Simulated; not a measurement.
**Geometry relaxation of CsCl**

CsCl (6 atoms in the cell), computed with DFT PBE, scalar-relativistic, plane waves, PAW, no spin polarisation.

The structure derives from a Materials Project entry. It belongs to a series of runs on one base structure; here: 0 of 3 Cs sites taken by Rb, cell and atoms relaxed. Figures and captions count atoms from 1; the log counts them from 0 in places.

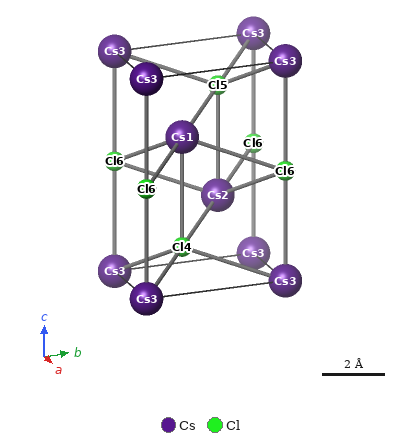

Figure 1. The structure as given in the input (ball-and-stick view of the cell of the calculation, seen slightly off an axis; atoms are numbered from 1 in the order of the input). Near neighbours in the crystal (not all of them lie inside the picture): Cs has 8 Cl at 3.64 Å; Cl has 8 Cs at 3.64 Å.

Input:
```yaml
crystal:
  lattice:
    - [0.0, -4.2029289515, 4.2029289515]
    - [-4.2029289515, 4.2029289515, 0.0]
    - [-4.2029289515, -4.2029289515, -4.2029289515]
  atoms:
    - { symbol: Cs, position: [0.6666666667, 0.3333333333, 0.6666666667] }
    - { symbol: Cs, position: [0.3333333333, 0.6666666667, 0.3333333333] }
    - { symbol: Cs, position: [1.0, 1.0, 1.0] }
    - { symbol: Cl, position: [0.6666666667, 0.3333333333, 0.1666666667] }
    - { symbol: Cl, position: [0.3333333333, 0.6666666667, 0.8333333333] }
    - { symbol: Cl, position: [0.0, 0.0, 0.5] }
basis:
  ecutwfc: 420
kpoints:
  mp_grid: { grid: [6, 6, 4] }
hamiltonian:
  xc: pbe
scf:
  occupations: { method: gaussian, width: 0.02 }
output:
  forces: true
  stress: true
  eigenvalues: true
relax:
  adjacent_minimum: "off"
  f_tol: 0.015
  max_steps: 60
  cell: { stress_tol: 0.15 }
```

Hardware: 1 thread of Arm Neoverse N1, 98 GiB of memory available, shared host.

Launched with:
```bash
dft run input.yaml --threads 1 --pin off --max-ram 2560MiB --backend cpu --events-out ev --progress --plain --runs-dir out
```

The program's output:
```
Engine: dft, aarch64-unknown-linux-gnu
Pseudopotentials: kind: paw
Pseudopotential: Cs, paw, valence charge 9, recommended cutoff 420 eV (normal), Cs.paw
Pseudopotential: Cl, paw, valence charge 7, recommended cutoff 420 eV (normal), Cl.paw
Functional definition: PBE
  parameter kappa = 0.804
  parameter beta = 0.06672455060314922
  exchange = pbe_x(kappa = kappa, mu = beta*pi^2/3)
  correlation = pbe_c(beta = beta)
Crystal: 6 atoms, lattice volume = 222.729 Å³
Basis set: ecut = 420 eV, 4345 PW (Γ), exchange–correlation on 80×80×100 points (8 copies of the dense FFT grid, shifted against one another)
Bands: 30, of which v1, the nominal top of the filled ones, is band 24 counted from 1 (23 counted from 0)
Symmetry: 36 space group operations
Space group: Pm-3m (ITA 221), of the structure as read, at distance tolerance 6.1e-5 Å
k-points: 24 of 144
Non-local potential: Cs, projectors of the file, l = 0: 3, l = 1: 2, l = 2: 2, l = 3: 2
Non-local potential: Cl, projectors of the file, l = 0: 2, l = 1: 2, l = 2: 2
PAW form: soft (Blöchl's): semilocal exchange-correlation on the pseudo side does not see the compensation charge
PAW one-centre angular grid: Cs, 194 points (default); XC on 64 Gauss nodes
PAW one-centre angular grid: Cl, 110 points (default); XC on 64 Gauss nodes
Initial density: superposition of atomic densities (neutral atoms: chi_scale 0, normalization atom), corrected by the library's trained network
Initial wavefunctions: pseudopotential atomic-orbital guess
Functional: x = pbe(κ = 0.804, μ = 0.2195149727645171), c = pbe(β = 0.06672455060314922)
SCF iter   1: F=—  HF=-20262.401159 eV  |F-HF|=—  |Δ(HF+E_count)|=         —  Δρ=2.67e-4  dr2=1.79e-4  ethr=1.77e-3  ⟨swp⟩=12.3  Hψ=3933  notcnv=0
preconditioner: auto → Resta (q_TF=auto, 2.113 Å⁻¹)  ε∞=3.1  [insulator: Δε(μ)=5.023 eV  Ē_g=11.222 eV  σ=0.020 eV  W_gap=1.00  n_scr=22 (ndim 8)  ℏωp=16.1 eV  f_vac=0.000  D(μ)=0.00/eV (n_scr^D=0)  ε∞_Penn≈3.1]
SCF iter   2: F=—  HF=-20262.401791 eV  |F-HF|=—  |Δ(HF+E_count)|=   6.32e-4  Δρ=1.86e-4  dr2=1.07e-4  ethr=3.72e-7  ⟨swp⟩=3.1  Hψ=2171  notcnv=0  defer=26
SCF iter   3: F=—  HF=-20262.402072 eV  |F-HF|=—  |Δ(HF+E_count)|=   2.81e-4  Δρ=8.30e-5  dr2=1.78e-5  ethr=2.24e-7  ⟨swp⟩=2.0  Hψ=1376  notcnv=0  defer=26
SCF iter   4: F=—  HF=-20262.402030 eV  |F-HF|=—  |Δ(HF+E_count)|=   4.13e-5  Δρ=2.84e-5  dr2=1.53e-6  ethr=3.70e-8  ⟨swp⟩=2.0  Hψ=1057  notcnv=0  defer=26
SCF iter   5: F=—  HF=-20262.402033 eV  |F-HF|=—  |Δ(HF+E_count)|=   2.77e-6  Δρ=9.19e-6  dr2=2.12e-7  ethr=3.20e-9  ⟨swp⟩=2.0  Hψ=1142  notcnv=0  defer=26
SCF iter   6: F=-20262.402033 eV  HF=-20262.402033 eV  |F-HF|=4.27e-9  |Δ(HF+E_count)|=   6.95e-8  Δρ=1.72e-6  dr2=7.55e-9  ethr=2.08e-10  ⟨swp⟩=9.7  Hψ=3359  notcnv=0
SCF 1 converged in 6 iterations: F = -20262.402033 eV  dr2 = 7.55e-9
  greatest PAW one-centre occupation: 0.925 electrons in one spin orbital (limit 2), on the Cs atom at site 2 (counted from 0), in its partial waves of l = 0
relax step   1: F+E_penalty+E_count = -20262.40203310 eV  Δ(F+E_penalty+E_count) = +0.000e0 eV  max|allowed force component| = 8.888e-27 eV/Å  Δτ_max = 0.0000 Å  P = +0.033 GPa  Ω = 222.729 Å³  (6 SCF iters, dr2 threshold 1.00e-7 eV, accepted)
Initial density: handed on by an earlier stage of this run
Initial wavefunctions: pseudopotential atomic-orbital guess (no wavefunctions were taken with the density)
iter 1 solved again at ethr=1.28e-7 eV; its pass at ethr=3.10e-3 eV (dr2=6.15e-5 eV) is discarded
SCF iter   1: F=—  HF=-20262.402069 eV  |F-HF|=—  |Δ(HF+E_count)|=         —  Δρ=1.87e-6  dr2=8.68e-9  ethr=1.28e-7  ⟨swp⟩=4.0  Hψ=6189  notcnv=0
eigensolver tolerance schedule: the retry pair's looser diagonalisation over-reported the residual by 7085.91 of it (diagonalisation noise at 0.41 of the residual, at the tolerance the schedule requests for it); recorded, not acted on — ethr = c·dr2/N_el stays at c = 1.0e-1
preconditioner: auto → Resta (q_TF=auto, 2.113 Å⁻¹)  ε∞=3.1  [insulator: Δε(μ)=5.017 eV  Ē_g=11.220 eV  σ=0.020 eV  W_gap=1.00  n_scr=22 (ndim 8)  ℏωp=16.1 eV  f_vac=0.000  D(μ)=0.00/eV (n_scr^D=0)  ε∞_Penn≈3.1]
SCF iter   2: F=—  HF=-20262.402033 eV  |F-HF|=—  |Δ(HF+E_count)|=   3.57e-5  Δρ=9.51e-7  dr2=1.95e-9  ethr=1.81e-11  ⟨swp⟩=3.1  Hψ=1622  notcnv=0
SCF iter   3: F=-20262.402033 eV  HF=-20262.402033 eV  |F-HF|=2.40e-10  |Δ(HF+E_count)|=   2.64e-9  Δρ=2.70e-7  dr2=1.98e-10  ethr=1.12e-12  ⟨swp⟩=6.4  Hψ=3035  notcnv=0
SCF 2 converged in 3 iterations: F = -20262.402033 eV  dr2 = 1.98e-10
relax step   2: F+E_penalty+E_count = -20262.40203310 eV  Δ(F+E_penalty+E_count) = -1.914e-9 eV  max|allowed force component| = 2.214e-26 eV/Å  Δτ_max = 0.0000 Å  P = +0.033 GPa  Ω = 222.729 Å³  stress off target by 3.29e-2 GPa  SCF on the basis re-selected at this cell (its energy is not comparable with the rows above)  (3 SCF iters)
```

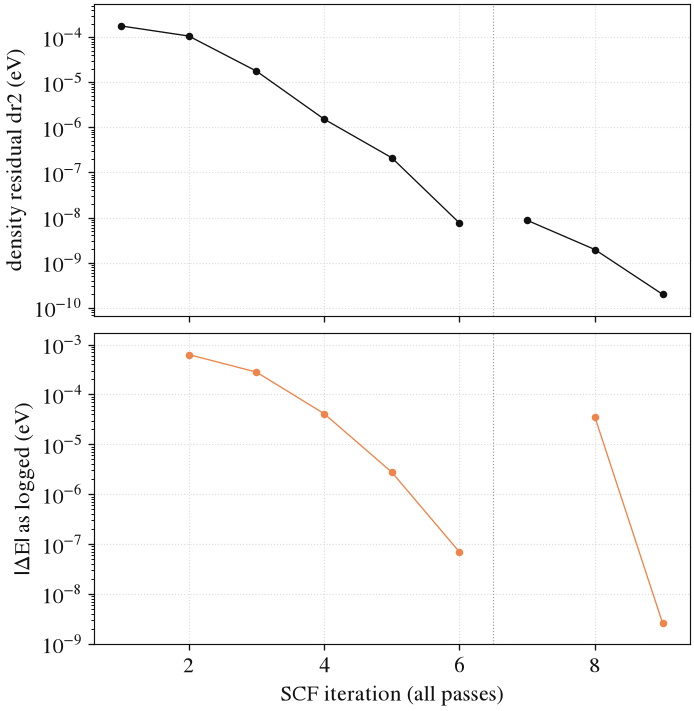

Figure 2. Convergence of the self-consistent field: density residual dr2 and size of the energy change against the SCF iteration. The dotted lines part the SCF passes of the relaxation: geometry steps, rejected trials and re-solves on a re-selected basis. The passes take 6 and 3 iterations.

```
basis re-selected at this cell: Δ(F+E_penalty+E_count) = -1.914e-9 eV, ΔP = +0.000 GPa vs the last step (what re-selecting the basis moved, of the pressure what is left beyond the Pulay correction that the steps carried, after the strain that the cell walked since its last selection, with what the two solves' SCF thresholds leave and, on support functions, any second-order correction that the steps lacked; it is no measure of the basis error at this ecutwfc). This SCF's stress stands 3.29e-2 GPa from its target on what of the cell is left free (relax.cell.stress_tol is 1.50e-1 GPa) and its largest allowed force component is 2.21e-26 eV/Å (relax.f_tol is 1.50e-2 eV/Å): within both
SCF converged after 3 iterations
Free energy (F): -20262.402033 eV
Harris-Foulkes:  -20262.402033 eV  (|F-HF|=2.40e-10)
Internal energy: -20262.402033 eV  (E = F + TS)
E sigma→0 (E₀):  -20262.402033 eV
Fermi energy:    5.047071 eV
--- Per-component energies (eV) ---
  E_band       = -185.931727
  E_kinetic    = 911.990031
  E_local      = -1348.147651  (includes V_loc(G=0)·N_el)
  E_nonlocal   = 175.521275
  E_hartree    = 438.335449
  E_xc         = -847.281938
  E_vxc        = -749.220018  (∫ρ·V_xc dr)
  E_paw        = -17177.972460  (= ΣΔE_a)
  E_vpaw       = -52.746196  (= ΣTr[D̂ρ^β])
  E_aug_tail   = 0.000264  (compensation charges beyond the density's cutoff)
  E_ewald      = -2414.847002
  E_smearing   = -0.000000  (= −TS)
  E_closure    = -0.000000  (closes the sum)
  Σ components = -20262.402033   (vs F -20262.402033, Δ=0.00e0)
--- Forces (eV/Å), atoms counted from 1 ---
  atom   1  Cs     0.00000000    -0.00000000    -0.00000000
  atom   2  Cs     0.00000000     0.00000000    -0.00000000
  atom   3  Cs     0.00000000     0.00000000     0.00000000
  atom   4  Cl     0.00000000     0.00000000    -0.00000000
  atom   5  Cl     0.00000000     0.00000000     0.00000000
  atom   6  Cl     0.00000000     0.00000000     0.00000000
  max |Σ_I F_I| component: 8.02e-27 eV/Å
--- Stress (GPa, compression-positive) ---
        0.032799       0.000049       0.000049
        0.000049       0.032799       0.000049
        0.000049       0.000049       0.032799
  P = ⅓ Tr σ = 0.0328 GPa (0.328 kbar)
--- Band table (eV; the first three rows and the last of 24) ---
  k-point 0: bands = ["-16.9084", "-16.7761", "-16.7761", "-9.5630", "-9.4719", "-9.4719", "-3.8288", "-3.8288", "-3.8121", "-3.8121", "-3.8121", "-3.8121", "-3.4364", "-3.4364", "-3.4364", "1.8718", "1.8718", "1.8718", "1.8718", "2.0725", "2.0725", "2.5387", "2.5387", "2.5387", "7.5554", "7.9829", "7.9829", "9.7864", "9.7864", "10.6634"]
  k-point 1: bands = ["-16.8957", "-16.8182", "-16.7462", "-9.5658", "-9.5247", "-9.4306", "-3.8995", "-3.8792", "-3.8792", "-3.7055", "-3.7055", "-3.6486", "-3.4771", "-3.4771", "-3.4265", "1.6644", "1.6644", "1.7709", "2.1238", "2.1238", "2.1258", "2.3454", "2.4869", "2.4869", "7.9998", "8.2705", "8.2705", "9.8798", "10.1210", "10.1210"]
  k-point 2: bands = ["-16.8622", "-16.8622", "-16.7354", "-9.5594", "-9.5594", "-9.4165", "-3.9014", "-3.9014", "-3.9014", "-3.5807", "-3.5807", "-3.5807", "-3.5807", "-3.4754", "-3.4754", "1.5838", "1.5838", "1.5838", "2.1179", "2.1179", "2.3421", "2.3421", "2.3421", "2.3421", "8.9558", "8.9558", "9.0522", "9.0522", "9.0522", "9.0522"]
  k-point 23: bands = ["-16.8166", "-16.8166", "-16.8166", "-9.5399", "-9.5399", "-9.5399", "-3.9772", "-3.9772", "-3.9772", "-3.5403", "-3.5403", "-3.5403", "-3.4778", "-3.4778", "-3.4778", "1.7670", "1.7670", "1.7670", "2.1422", "2.1422", "2.1422", "2.4134", "2.4134", "2.4134", "9.5576", "9.5576", "9.5576", "9.7839", "9.7839", "9.7839"]
--- Relaxed structure (1 steps of the walk, 1 accepted, 1 SCFs on fresh bases) ---
  F+E_penalty+E_count = -20262.40203310 eV   max|allowed force component| = 2.214e-26 eV/Å   (the final SCF, on the basis selected at the relaxed cell)
  cell:  # Å, volume = 222.7293 Å³
    - [0.0, -4.2029289515, 4.2029289515]
    - [-4.2029289515, 4.2029289515, 0.0]
    - [-4.2029289515, -4.2029289515, -4.2029289515]
  atoms:
    - { symbol: Cs, position: [0.6666666666666666, 0.3333333333333333, 0.6666666666666666] }
    - { symbol: Cs, position: [0.33333333333333326, 0.6666666666666666, 0.3333333333333333] }
    - { symbol: Cs, position: [1.0, 1.0, 1.0] }
    - { symbol: Cl, position: [0.6666666666666666, 0.3333333333333333, 0.16666666666666666] }
    - { symbol: Cl, position: [0.3333333333333333, 0.6666666666666665, 0.8333333333333335] }
    - { symbol: Cl, position: [0.0, 0.0, 0.5] }
```

Trajectory as extended XYZ (Å, eV, eV/Å), 2 frames, from step=1 to step=2:
```
6
Lattice="0.0000 -4.2029 4.2029 -4.2029 4.2029 0.0000 -4.2029 -4.2029 -4.2029" Properties=species:S:1:pos:R:3:forces:R:3 step=1 energy=-20262.40203 pressure_GPa=0.03
Cs   -4.2029   -4.2029    0.0000    0.0000   0.0000   0.0000
Cs   -4.2029    0.0000    0.0000    0.0000   0.0000   0.0000
Cs   -8.4059   -4.2029    0.0000    0.0000   0.0000   0.0000
Cl   -2.1015   -2.1015    2.1015    0.0000   0.0000   0.0000
Cl   -6.3044   -2.1015   -2.1015    0.0000   0.0000   0.0000
Cl   -2.1015   -2.1015   -2.1015    0.0000   0.0000   0.0000
6
Lattice="0.0000 -4.2029 4.2029 -4.2029 4.2029 0.0000 -4.2029 -4.2029 -4.2029" Properties=species:S:1:pos:R:3:forces:R:3 step=2 energy=-20262.40203 pressure_GPa=0.03
Cs   -4.2029   -4.2029    0.0000    0.0000   0.0000   0.0000
Cs   -4.2029    0.0000    0.0000    0.0000   0.0000   0.0000
Cs   -8.4059   -4.2029    0.0000    0.0000   0.0000   0.0000
Cl   -2.1015   -2.1015    2.1015    0.0000   0.0000   0.0000
Cl   -6.3044   -2.1015   -2.1015    0.0000   0.0000   0.0000
Cl   -2.1015   -2.1015   -2.1015    0.0000   0.0000   0.0000
```

Key numbers:

```json
{"quantity": "outcome", "value": "converged"}
{"quantity": "space group (tolerance 0.01 Å)", "value": "Pm-3m (221)"}
{"quantity": "electrons treated", "value": "48"}
{"quantity": "free energy", "value": "−20262.4020 eV"}
{"quantity": "Fermi energy", "value": "5.047 eV"}
{"quantity": "gap on the k-point mesh", "value": "5.02 eV"}
{"quantity": "pressure", "value": "0.03 GPa"}
{"quantity": "final volume", "value": "222.73 Å³"}
{"quantity": "largest force (length of the vector) at the end", "value": "under 0.001 eV/Å"}
{"quantity": "final cell", "value": "a = 5.944 Å, b = 5.944 Å, c = 7.280 Å, α = 90.00°, β = 90.00°, γ = 120.00°"}
{"quantity": "wall time", "value": "43 s"}
{"quantity": "peak memory", "value": "0.48 GiB"}
```
